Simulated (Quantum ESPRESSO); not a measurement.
# A series of single points on MoS₂

System: MoS₂ (R-3m, 3 atoms in the cell).
Method: Kohn-Sham DFT of a periodic cell, LDA, GBRV 1.5 LDA, no spin polarisation (Quantum ESPRESSO 7.5).

The 7 runs differ only in the geometry, by an even scaling of the cell at fixed fractional positions. The structure derives from an entry of the Crystallography Open Database.

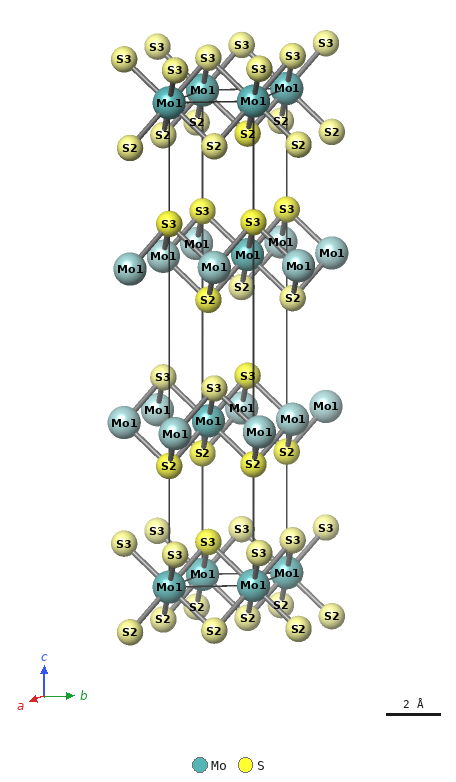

Figure 1. The structure of run 4 (ball-and-stick view of the cell 3 times as large as that of the calculation, set on its symmetry axes, seen slightly off an axis; neighbours outside the cell are drawn fainter; atoms are numbered from 1 in the order of the input). An atom can appear more than once, as a periodic image.

**Input of run 4**
```
&CONTROL
  calculation = 'scf'
  prefix = 'pwscf'
  outdir = './tmp'
  pseudo_dir = './pseudo'
  tprnfor = .true.
  tstress = .true.
  disk_io = 'nowf'
/
&SYSTEM
  ibrav = 0
  nat = 3
  ntyp = 2
  ecutwfc = 45
  ecutrho = 360
  nbnd = 20
  occupations = 'smearing'
  smearing = 'fd'
  degauss = 0.00367493
/
&ELECTRONS
  conv_thr = 6d-10
  electron_maxstep = 120
  mixing_beta = 0.5
/
ATOMIC_SPECIES
Mo    95.9500 mo_lda_v1.uspp.F.UPF
S     32.0600 s_lda_v1.4.uspp.F.UPF
CELL_PARAMETERS angstrom
   1.5855000000    0.9153888518    6.1149966667
  -1.5855000000    0.9153888518    6.1149966667
   0.0000000000   -1.8307777036    6.1149966667
ATOMIC_POSITIONS crystal
Mo     0.0000000000    0.0000000000    0.0000000000
S      0.2500000000    0.2500000000    0.2500000000
S      0.7500000000    0.7500000000    0.7500000000
K_POINTS automatic
10 10 10 0 0 0
```

Command:
```bash
OMP_NUM_THREADS=1 mpirun -n 2 pw.x -nk 2 -in pw.in > pw.out
```

Lattice vectors (Å) and fractional positions of run 4:
```
   1.585500    0.915389    6.114997
  -1.585500    0.915389    6.114997
   0.000000   -1.830778    6.114997
Mo  0.000000  0.000000  0.000000
S   0.250000  0.250000  0.250000
S   0.750000  0.750000  0.750000
```

Run 5 differs from it as follows:
```diff
-   1.5855000000    0.9153888518    6.1149966667
-  -1.5855000000    0.9153888518    6.1149966667
-   0.0000000000   -1.8307777036    6.1149966667
+   1.5960003060    0.9214512063    6.1554945136
+  -1.5960003060    0.9214512063    6.1554945136
+   0.0000000000   -1.8429024126    6.1554945136
```

**Results, with one run withheld**

| run | volume per atom (Å³) | free energy per atom, from the lowest run given (meV) | pressure (GPa) |
| --- | --- | --- | --- |
| 1 | 16.685 | 34.48 | 10.73 |
| 2 | 17.040 | 14.86 | 6.72 |
| 3 | 17.395 | 3.64 | 3.13 |
| 4 | 17.750 | 0.00 | −0.11 |
| 5 | 18.105 | ? | ? |
| 6 | 18.460 | 12.42 | −5.62 |
| 7 | 18.815 | 27.16 | −7.96 |

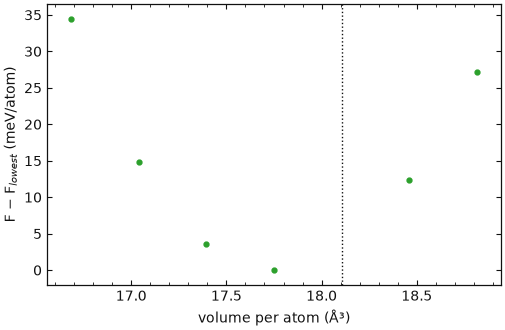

Figure 2. Free energy per atom of the runs given; the dotted line marks run 5.

Estimate the energy of run 5 from the others.

A cubic polynomial in V^(−2/3) (the Birch–Murnaghan form), fitted to the 6 runs given, misses them by at most 0.01 meV per atom. With x = V^(−2/3) − 0.14743 Å⁻², it reads F = 0.2273 + 893.08 x + 8.8494e+05 x² + 1.0573e+06 x³ (meV per atom). At run 5 it gives 3.16 meV per atom, and the run itself gives 3.16. The slope of the fit gives a pressure −dF/dV of −2.85 GPa there, and the run prints −3.01 GPa. The two needn't agree exactly: the fit is approximate, and the printed stress carries an error of its own. The fit has its minimum at 17.756 Å³ per atom, where V d²F/dV² gives 153 GPa. Cell shape and fractional positions are held, so this is the stiffness under even scaling; the relaxed bulk modulus wasn't computed and can be far lower in a crystal of layers, chains or molecules like this one.

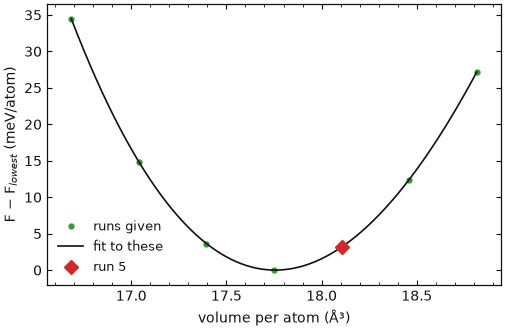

Figure 3. The fit and the withheld run.

**Some lines of the output (run 5)**
```
[...]
     total energy              =    -187.81448130 Ry
     total energy              =    -187.81631418 Ry
     total energy              =    -187.82864231 Ry
     total energy              =    -187.83472888 Ry
     total energy              =    -187.83487233 Ry
     total energy              =    -187.83489099 Ry
     total energy              =    -187.83489384 Ry
     total energy              =    -187.83489391 Ry
     total energy              =    -187.83489392 Ry
     the Fermi energy is    10.7335 ev
!    total energy              =    -187.83489392 Ry
     The total energy is F=E-TS. E is the sum of the following terms:
     Computing stress (Cartesian axis) and pressure
          total   stress  (Ry/bohr**3)                   (kbar)     P=      -30.09
```

Notes on the run: negative rho.

Time and hardware: 7 timed runs behind this (LDA single point; inputs of 3 atoms) took 2.4 to 2.5 min of wall time each (median 2.4 min), on 2 MPI ranks of Arm Neoverse V2. The hosts were shared, so the times are rough.
